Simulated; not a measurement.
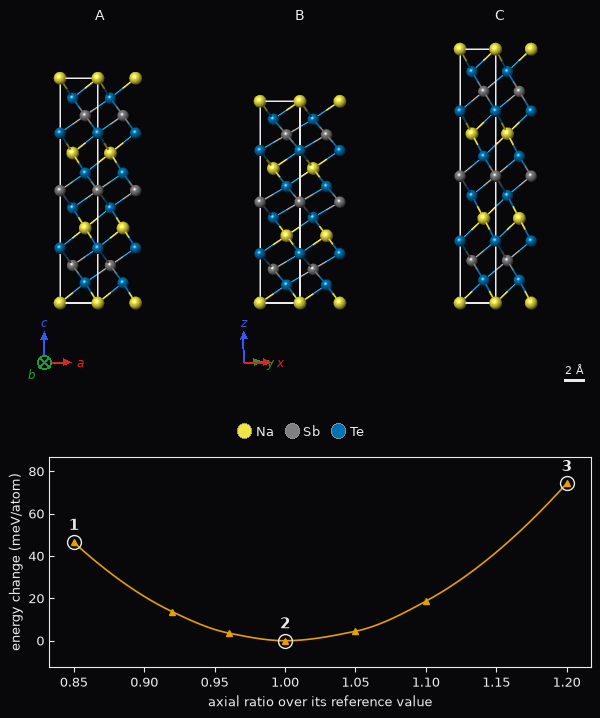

Energy scan for solid NaSbTe₂ (R-3m), in which the ratio of the cell's length along z to its lengths across, counted as 1 for the reference, is changed at fixed volume (a c/a path), with the atoms kept at their fractional coordinates. x, y and z are the Cartesian axes of the input. The frames are shuffled; the numbered points of the plot belong to them. The picture is a ball-and-stick view of the conventional cell (3 times the calculation's cell), repeated 2 × 2 × 1 with one cell outlined, seen along the b axis. Lengths and directions refer to the drawn axes.

Method: DFT LDA, scalar-relativistic, plane waves, PAW. Settings: plane-wave cutoff 420 eV; k-point mesh 9 × 9 × 9; occupations gaussian; smearing width 0.05 eV; no spin polarisation. Energies (free energies at the smearing named) are counted from the cell as listed in its source, which wasn't relaxed.

Match the frames to the points.

Point 1 is frame B (the relative ratio 0.85, 46.5 meV/atom); 2 is frame A (the relative ratio 1.00, 0.0 meV/atom); 3 is frame C (the relative ratio 1.20, 74.3 meV/atom). The lowest computed point lies at the relative ratio 1.00 (0.0 meV/atom). The end points stand at 46.5 meV/atom (0.85) and 74.3 meV/atom (1.20). The unrelaxed reference is under a pressure of −2.3 GPa. The distortion keeps the space group R-3m. At the relative ratio 1.20 the cell of the drawing goes a 4.401 → 4.142 Å, b 4.401 → 4.142 Å, c 22.687 → 25.619 Å.

Time and hardware: 7 of the runs behind this (LDA single point; inputs of 4 atoms) took 11 to 12 s of wall time each (median 12 s), on one thread (processor not recorded). The program was a development build.
